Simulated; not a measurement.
Band-structure calculation, with input and output: SrHfO3 (part 2 of 2)

Continued. System: SrHfO3 (I4/mcm, 10 atoms in the cell). Method: DFT, HSE06, plane waves, PAW, no spin polarisation; cutoff 420 eV, 4×4×4 k-mesh, fixed occupations. The structure derives from a Materials Project entry. The geometry comes from this level: r2SCAN.

Geometry of the input (Å; fractional positions):
```
-2.8713  2.8713  4.1471
2.8713  -2.8713  4.1471
2.8713  2.8713  -4.1471
Sr 0.2500  0.7500  0.5000
Sr 0.7500  0.2500  0.5000
Hf 0.5000  0.5000  0.0000
Hf 0.0000  0.0000  0.0000
O  0.6959  0.1959  0.8917
O  0.1959  0.3041  0.5000
O  0.8041  0.6959  0.5000
O  0.3041  0.8041  0.1083
O  0.7500  0.7500  0.0000
O  0.2500  0.2500  0.0000
```

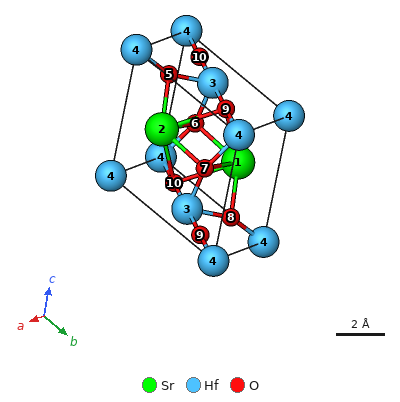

Fig. 1: The input geometry (ball-and-stick view of the cell of the calculation, seen slightly off an axis; atoms are numbered from 1 in the order of the input).

Output, continued
```
  k-point 0: bands = ["-52.3956", "-52.3924", "-24.5369", "-24.4983", "-20.0275", "-20.0048", "-20.0048", "-19.8630", "-19.8259", "-19.8259", "-8.4311", "-8.0112", "-7.7922", "-6.9872", "-6.9661", "-6.9661", "-5.5272", "-5.5272", "-5.2680", "-5.1834", "-5.1834", "-5.0389", "-2.2388", "-2.2330", "-2.2330", "-2.1994", "-2.1978", "-2.1978", "-2.1956", "-2.1939", "-2.1845", "-2.1845", "-2.1845", "-2.1071", "-2.1029", "-2.1029", "5.3711", "5.9753", "5.9756", "6.4891", "6.5592", "6.5592", "7.9272", "7.9875", "7.9875", "8.8836", "9.0891", "9.0891", "9.3367", "9.7184", "9.7967", "9.7967", "9.8091", "9.8091", "15.5956", "15.5956", "15.9911", "16.5072", "16.8331", "18.3280"]
  k-point 1: bands = ["-52.3950", "-52.3930", "-24.5313", "-24.5043", "-20.0326", "-20.0100", "-19.9223", "-19.9094", "-19.8587", "-19.8218", "-8.4531", "-7.8336", "-7.5991", "-7.4732", "-7.1417", "-7.0701", "-5.3961", "-5.3096", "-5.2539", "-5.1973", "-5.0587", "-4.8603", "-2.2378", "-2.2321", "-2.1990", "-2.1953", "-2.1945", "-2.1944", "-2.1943", "-2.1883", "-2.1881", "-2.1867", "-2.1845", "-2.1756", "-2.1046", "-2.0995", "5.4305", "5.9319", "6.1562", "6.7963", "6.9146", "7.0867", "7.2633", "7.8592", "7.9956", "8.3530", "8.4462", "8.6456", "8.7204", "9.3353", "9.4950", "9.5581", "9.5922", "9.8663", "15.7840", "16.6865", "16.9894", "17.5399", "17.8702", "18.2438"]
  k-point 2: bands = ["-52.3944", "-52.3936", "-24.5259", "-24.5103", "-20.0377", "-20.0163", "-20.0142", "-19.8545", "-19.8180", "-19.8103", "-8.5477", "-7.9520", "-7.7128", "-7.4577", "-7.2664", "-6.9332", "-5.2594", "-5.2399", "-5.1987", "-5.1213", "-4.9387", "-4.6977", "-2.2372", "-2.2318", "-2.2261", "-2.1997", "-2.1950", "-2.1933", "-2.1920", "-2.1916", "-2.1905", "-2.1893", "-2.1832", "-2.1213", "-2.1016", "-2.0935", "5.3894", "5.6760", "5.7655", "5.8930", "7.5162", "7.7892", "7.8425", "7.8609", "7.9916", "8.0107", "8.0120", "8.2745", "8.6166", "8.8251", "9.0198", "9.4680", "9.5405", "9.8727", "16.0139", "17.7499", "17.7947", "17.9009", "18.2935", "18.5531"]
  k-point 12: bands = ["-52.3948", "-52.3932", "-24.5258", "-24.5106", "-20.0387", "-20.0138", "-20.0138", "-19.8462", "-19.8182", "-19.8182", "-8.6379", "-8.0376", "-7.7107", "-7.1677", "-7.1677", "-7.0084", "-5.3033", "-5.3033", "-5.1979", "-5.0870", "-5.0870", "-4.6877", "-2.2322", "-2.2306", "-2.2306", "-2.1993", "-2.1945", "-2.1935", "-2.1935", "-2.1933", "-2.1884", "-2.1884", "-2.1841", "-2.1225", "-2.0972", "-2.0972", "5.5964", "5.6770", "5.7602", "5.9830", "7.4679", "7.4679", "7.8248", "7.9075", "7.9075", "8.0405", "8.0405", "8.6008", "8.7265", "8.7265", "8.8924", "9.6905", "9.7127", "9.7127", "16.4029", "17.5953", "17.5953", "18.0940", "18.0986", "18.4073"]
```

File rho_z.tsv
```
# z_ang	rho[e/angstrom^3]
# format = dft-planar-average/11
# lattice	-2.871282440	2.871282440	4.147097433
# lattice	2.871282440	-2.871282440	4.147097433
# lattice	2.871282440	2.871282440	-4.147097433
# sites	10
# site	38	2.871282440	0.000000000	2.073548717
# site	38	0.000000000	2.871282440	2.073548717
# site	72	0.000000000	0.000000000	4.147097433
# site	72	0.000000000	0.000000000	0.000000000
# site	8	1.124690912	3.995973352	0.000000000
# site	8	1.746591529	1.124690912	0.000000000
# site	8	1.124690912	1.746591529	4.147097433
# site	8	1.746591529	-1.124690912	4.147097433
# site	8	0.000000000	0.000000000	6.220646150
# site	8	0.000000000	0.000000000	2.073548717
0.000000	2.221939e0
0.145101	2.144248e0
0.290202	1.927789e0
0.435303	1.617788e0
0.580405	1.274540e0
0.725506	9.538227e-1
0.870607	6.900498e-1
1.015708	4.927838e-1
1.160809	3.564984e-1
1.305910	2.717443e-1
1.451011	2.297568e-1
1.596112	2.232443e-1
1.741214	2.469045e-1
1.886315	2.971443e-1
2.031416	3.707006e-1
2.176517	4.624431e-1
2.321618	5.626722e-1
2.466719	6.569871e-1
2.611820	7.311740e-1
2.756922	7.768955e-1
2.902023	7.920910e-1
3.047124	7.768955e-1
3.192225	7.311740e-1
3.337326	6.569871e-1
3.482427	5.626722e-1
3.627528	4.624431e-1
3.772630	3.707006e-1
3.917731	2.971443e-1
4.062832	2.469045e-1
4.207933	2.232443e-1
4.353034	2.297568e-1
4.498135	2.717443e-1
4.643236	3.564984e-1
4.788337	4.927838e-1
4.933439	6.900498e-1
5.078540	9.538227e-1
5.223641	1.274540e0
5.368742	1.617788e0
5.513843	1.927789e0
5.658944	2.144248e0
```

File v_z.tsv
```
# z_ang	v_es[eV]	v_tot[eV]
# format = dft-planar-average/11
# xc	hse06
# density_cutoff_ev	1680
# datasets	Sr=:simpson_from_first_knot:soft:fock:shift=0	Hf=:simpson_from_first_knot:soft:fock:shift=0	O=:simpson_from_first_knot:soft:fock:shift=0
# lattice	-2.871282440	2.871282440	4.147097433
# lattice	2.871282440	-2.871282440	4.147097433
# lattice	2.871282440	2.871282440	-4.147097433
# sites	10
# site	38	2.871282440	0.000000000	2.073548717
# site	38	0.000000000	2.871282440	2.073548717
# site	72	0.000000000	0.000000000	4.147097433
# site	72	0.000000000	0.000000000	0.000000000
# site	8	1.124690912	3.995973352	0.000000000
# site	8	1.746591529	1.124690912	0.000000000
# site	8	1.124690912	1.746591529	4.147097433
# site	8	1.746591529	-1.124690912	4.147097433
# site	8	0.000000000	0.000000000	6.220646150
# site	8	0.000000000	0.000000000	2.073548717
0.000000	2.124257e0	-9.193603e0
0.145101	2.306225e0	-8.921516e0
0.290202	2.808107e0	-8.150204e0
0.435303	3.529792e0	-7.006036e0
0.580405	4.478255e0	-5.533329e0
0.725506	5.744216e0	-3.687997e0
0.870607	7.237040e0	-1.610610e0
1.015708	8.656382e0	3.521417e-1
1.160809	9.764965e0	1.923031e0
1.305910	1.062002e1	3.091310e0
1.451011	1.122236e1	3.813206e0
1.596112	1.144123e1	4.003399e0
1.741214	1.114744e1	3.582171e0
1.886315	1.022877e1	2.430955e0
2.031416	8.547149e0	4.269770e-1
2.176517	6.263625e0	-2.216173e0
2.321618	3.762430e0	-5.070370e0
2.466719	1.362059e0	-7.780433e0
2.611820	-6.437585e-1	-1.003942e1
2.756922	-1.976716e0	-1.156628e1
2.902023	-2.441590e0	-1.211116e1
3.047124	-1.976716e0	-1.156628e1
3.192225	-6.437585e-1	-1.003942e1
3.337326	1.362059e0	-7.780433e0
3.482427	3.762430e0	-5.070370e0
3.627528	6.263625e0	-2.216173e0
3.772630	8.547149e0	4.269770e-1
3.917731	1.022877e1	2.430955e0
4.062832	1.114744e1	3.582171e0
4.207933	1.144123e1	4.003399e0
4.353034	1.122236e1	3.813206e0
4.498135	1.062002e1	3.091310e0
4.643236	9.764965e0	1.923031e0
4.788337	8.656382e0	3.521417e-1
4.933439	7.237040e0	-1.610610e0
5.078540	5.744216e0	-3.687997e0
5.223641	4.478255e0	-5.533329e0
5.368742	3.529792e0	-7.006036e0
5.513843	2.808107e0	-8.150204e0
5.658944	2.306225e0	-8.921516e0
```

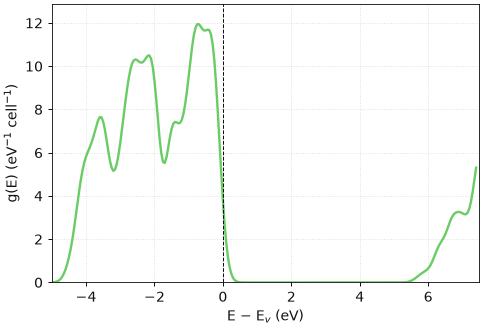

Fig. 2: Density of states (the curve is built from the levels of the k mesh with Gaussians 0.4 eV wide, which also blur the band edges), with energies from the valence-band top. There is a gap of 5.72 eV on the k-point mesh. Small ripples come from the finite k-point mesh.

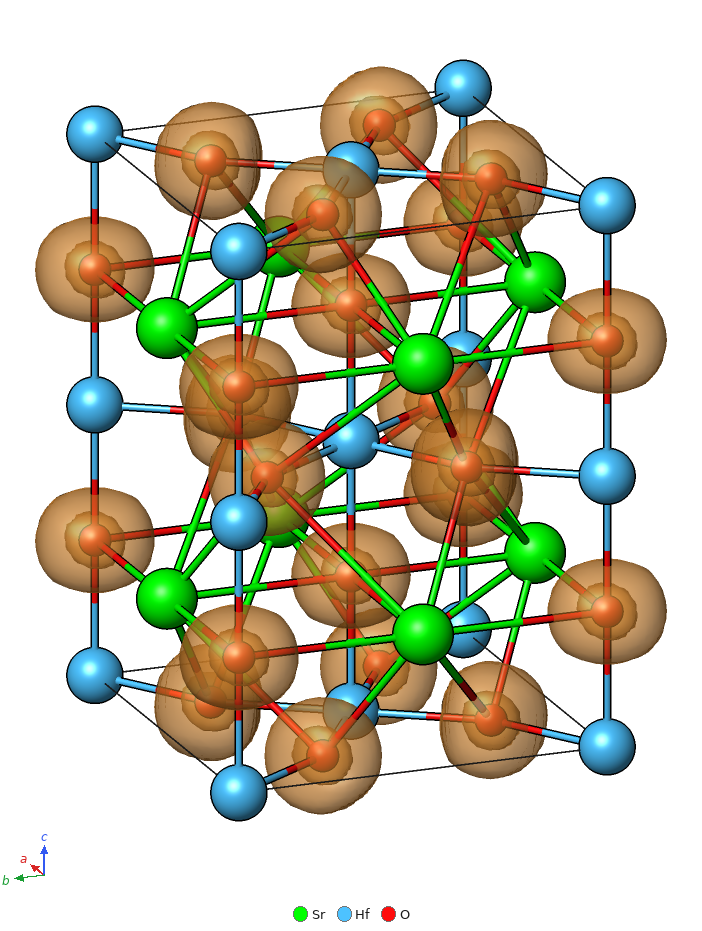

Fig. 3: Isosurface of the electron localisation function at 0.75 (orange), seen at an oblique angle. Core shells and regions of very low density are left out. Sticks mark near contacts. The outline is the cell set on symmetry axes. Values along some short contacts: Hf–O (2.07 Å): the ELF peaks at about 0.85 in the valence shell of O, 0.6 Å from its nucleus, and drops to about 0.15 between the two atoms. Sr–O (2.61 Å): the ELF peaks at about 0.80 in the valence shell of O, 0.7 Å from its nucleus, and drops to about 0.05 between the two atoms, which marks a largely ionic contact. The plotted fields are those of the smooth pseudo-waves, so they aren't physical inside the PAW spheres.

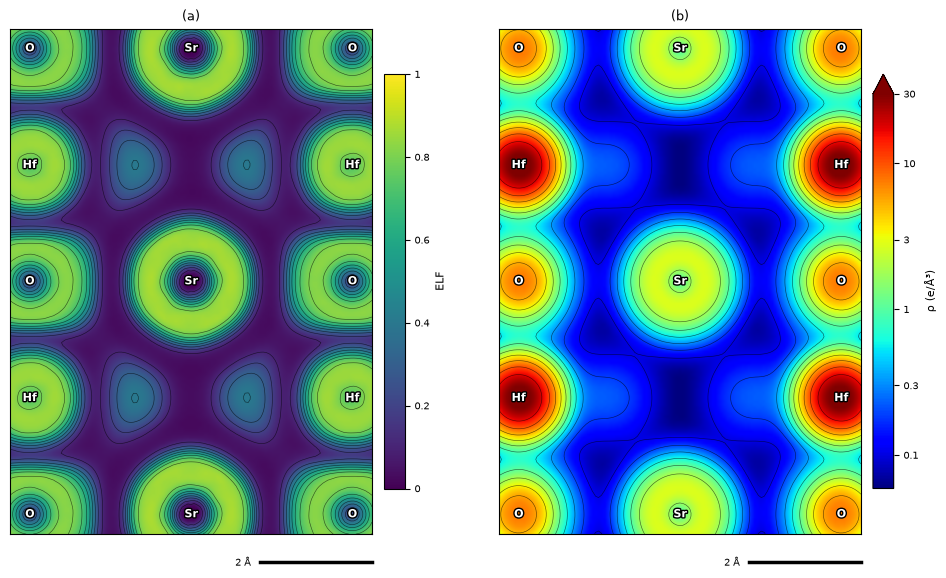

Fig. 4: (a) ELF; (b) valence pseudo-density on the (010) plane of the conventional cell. Hf–O (2.07 Å): ρ is about 0.78 e/Å³ halfway; the ELF peaks at about 0.85 in the valence shell of O, 0.6 Å from its nucleus, and drops to about 0.15 between the two atoms. Away from the nuclei the density in this plane falls to 0.06 e/Å³ at its lowest. The strong features right at Sr and Hf lie inside the PAW spheres (semicore, d or f shells) and say nothing about bonding.

Results in brief

| quantity | value |
| --- | --- |
| outcome | converged |
| space group (tolerance 0.01 Å) | I4/mcm (140) |
| electrons treated | 108 |
| free energy | −41959.3035 eV |
| Fermi energy | 9.873 eV |
| gap on the k-point mesh | 5.72 eV |
| pressure | 0.07 GPa |
| largest force (length of the vector) | 0.006 eV/Å |
| wall time | 6.6 min (CPU time 22 min) |
| peak memory | 2.5 GiB |

Remarks

The program warns: the exchange loop's threshold is looser than advised for the stress; the SCF threshold is looser than advised for the printed stress. Spin–orbit coupling is left out, which matters for Hf.

Hardware used: 4 threads of Intel Xeon at 2.5 GHz (Skylake/Cascade Lake). The host was shared, and the program was a development build.
